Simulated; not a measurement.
Band edges of Al₂O₃ (space group R3m, No. 160).

```yaml
crystal:
  lattice:
    - [1.50084, 0.86651, 5.76671]
    - [-1.50084, 0.86651, 5.76671]
    - [0.00000, -1.73302, 5.76671]
  atoms:
    - { symbol: Al, position: [0.80706, 0.80706, 0.80706] }
    - { symbol: Al, position: [0.30674, 0.30674, 0.30674] }
    - { symbol: O, position: [0.97183, 0.97183, 0.97183] }
    - { symbol: O, position: [0.41788, 0.41788, 0.41788] }
    - { symbol: O, position: [0.19349, 0.19349, 0.19349] }
```

Theory: DFT PBE, scalar-relativistic, plane waves, PAW; levels and slopes on a k mesh at the converged density. No spin polarisation. k mesh for the levels: 18×18×18. The geometry was not relaxed (residual pressure 8 GPa). The cell comes from a database of computed structures, not from a measurement.

Masses come from a second pass at points close to the extrema; at the energies drawn a band may no longer be parabolic.

The gap is direct, 4.30 eV at this level of theory, which underestimates gaps and can reorder valleys that lie close.

Valence band: one maximum at Γ, principal masses 0.38, 1.63 and 1.63 mₑ; six equivalent maxima on the T–H₂ line, 0.55 eV below the edge, principal masses 0.95, 3.59 and 6.38 mₑ. Band 12 forms the valence edge.
Conduction band: one minimum at Γ, principal masses 0.35, 0.35 and 0.40 mₑ. Band 13 forms the conduction edge.

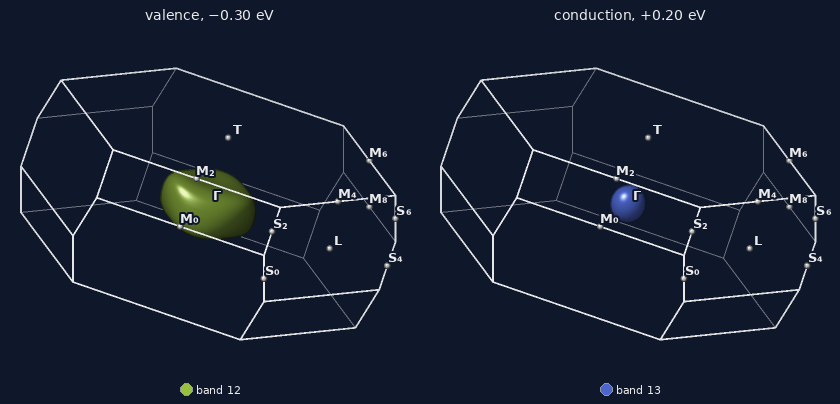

Constant-energy surfaces near the two band edges, measured from each edge.

The mesh is coarse (steps of 0.14 Å⁻¹).

The run behind this (5 atoms in its input) took 20 s (wall time) on 2 threads of Intel Xeon 6975P-C (Granite Rapids), with a peak memory of 0.73 GiB. Command: `dft run input.yaml --threads 2 --pin off --max-ram 5120MiB --backend cpu --events-out ev --progress --plain --runs-dir out`. The host was shared, and the program was a development build.
